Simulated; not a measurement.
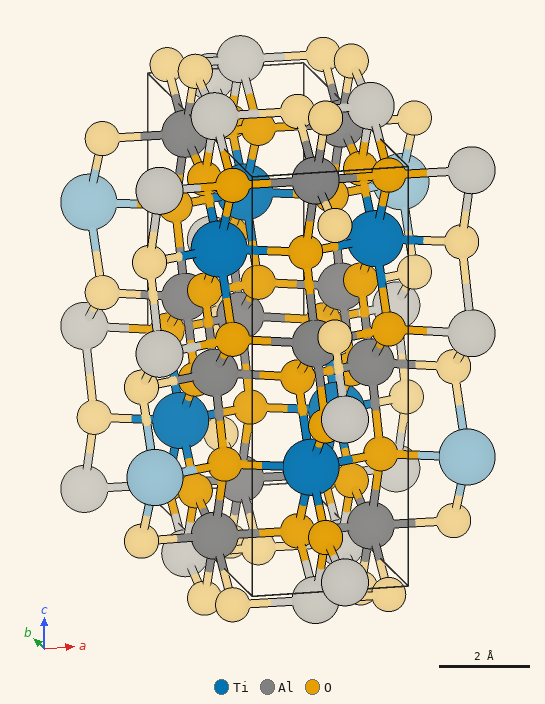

An orthographic ball-and-stick view of the structure, slightly off an axis. The wireframe shows the conventional unit cell. Every bond is drawn to its end, so some atoms lie outside the box, in fainter colours.

TiAl2O5, space group Cmcm (No. 63), a = 3.592 Å, b = 9.346 Å, c = 9.670 Å, α = 90.00°, β = 90.00°, γ = 90.00°. The cell started as a structure listed in the Materials Project. Earlier steps of the study may have refined or changed the cell and positions. It was run through an electronic-structure code as a DFT input.

This one geometry was computed with an electronic-structure code (DFT, plane waves, PAW) at four levels of theory: PBE, r2SCAN, HSE06 and PBE0. It was relaxed beforehand with r2SCAN.

**Which level gives the highest pressure at this volume, and what does that say about its equilibrium volume?**

Highest: PBE (5.8 GPa), which points to the largest equilibrium volume. Lowest, with the smallest volume: HSE06 (-1.5 GPa) and PBE0 (-1.5 GPa). Levels within 0.5 GPa of each other can't be told apart.

**How does the band gap change with the level of theory?**

PBE: a gap of 3.07 eV, indirect; r2SCAN: a gap of 3.47 eV, indirect; HSE06: a gap of 4.75 eV, indirect; PBE0: a gap of 5.52 eV, indirect.

**Collect the results in a table.**

| level | cutoff (eV) | k-mesh of the run's cell | gap (eV) | pressure (GPa) |
| --- | --- | --- | --- | --- |
| PBE | 420 | 8×8×4 | 3.07 | 5.8 |
| r2SCAN | 500 | 8×8×4 | 3.47 | 0.0 |
| HSE06 | 420 | 4×4×2 | 4.75 | -1.5 |
| PBE0 | 420 | 4×4×2 | 5.52 | -1.5 |

Gaps are taken on the k-mesh or band path of each run.

Wall times with 16 atoms in the input: PBE band structure, 21 s; r2SCAN single point, 21 s; HSE06 single point, 75 s; PBE0 single point, 89 s. They ran on one NVIDIA H100 GPU, with 2 threads of AMD EPYC 7R13 (Zen 3). Each time covers all that its run computed. The hosts were shared with other jobs. The program was a development build.
